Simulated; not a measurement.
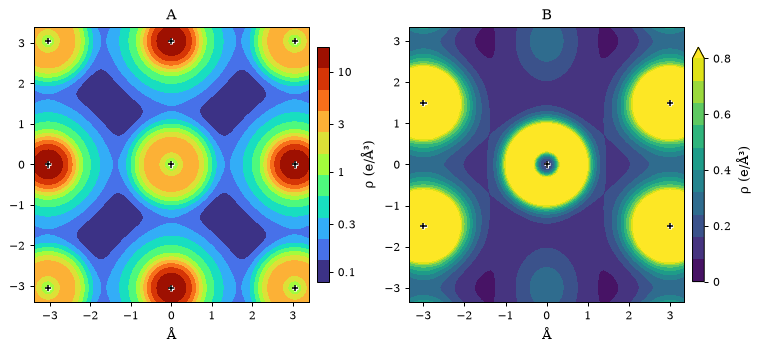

The valence charge density (pseudo) of 2 systems, each on a plane through atoms (crosses mark nuclei in the plane).

The calculation used an electronic-structure code, DFT PBE, scalar-relativistic, plane waves, PAW; 4f electrons in the core of a trivalent norm-conserving potential.

System 1: ErTe, the (001) plane of the conventional cell. Space group Fm-3m; computed without spin polarisation; no Hubbard U on the f states and no spin–orbit coupling.

```
CELL_PARAMETERS angstrom
6.09639 0.00000 0.00000
0.00000 6.09639 0.00000
0.00000 0.00000 6.09639
ATOMIC_POSITIONS crystal
Er 0.00000 0.00000 0.00000
Er 0.50000 0.50000 0.00000
Er 0.50000 0.00000 0.50000
Er 0.00000 0.50000 0.50000
Te 0.50000 0.00000 0.00000
Te 0.00000 0.50000 0.00000
Te 0.00000 0.00000 0.50000
Te 0.50000 0.50000 0.50000
```

System 2: PrTe₃, the (010) plane of the conventional cell. Space group Pm-3n; a generated structure, not necessarily the stable one; changed on purpose from its base cell (volume × 0.91); computed pressure about 7 GPa in this cell; computed without spin polarisation; no Hubbard U on the f states and no spin–orbit coupling.

```
CELL_PARAMETERS angstrom
5.98849 0.00000 0.00000
0.00000 5.98849 0.00000
0.00000 0.00000 5.98849
ATOMIC_POSITIONS crystal
Pr 0.00000 0.00000 0.00000
Pr 0.50000 0.50000 0.50000
Te 0.25000 0.00000 0.50000
Te 0.50000 0.75000 0.00000
Te 0.75000 0.00000 0.50000
Te 0.50000 0.25000 0.00000
Te 0.00000 0.50000 0.75000
Te 0.00000 0.50000 0.25000
```

Question: Match each panel to its system.

Answer: Panel A is system 1, ErTe: the plane holds Er and Te. Er–Te (3.05 Å): ρ at the midpoint is about 0.23 e/Å³. Panel B is system 2, PrTe₃: the plane holds Pr and Te. Te–Te (2.99 Å): the density is about 0.29 e/Å³ at the midpoint.

Wall-clock times: PBE cell relaxation (2 atoms), 49 s on one thread of AMD EPYC (Zen 3); PBE single point (8 atoms), 73 s on one thread of Intel Xeon at 2.5 GHz (Skylake/Cascade Lake). Launch command: `dft run input.yaml --threads 1 --pin off --max-ram 2816MiB --backend cpu --events-out ev --progress --plain --runs-dir out`. This isn't a like-for-like benchmark. The hosts were shared, so the times are rough. The program was a development build.
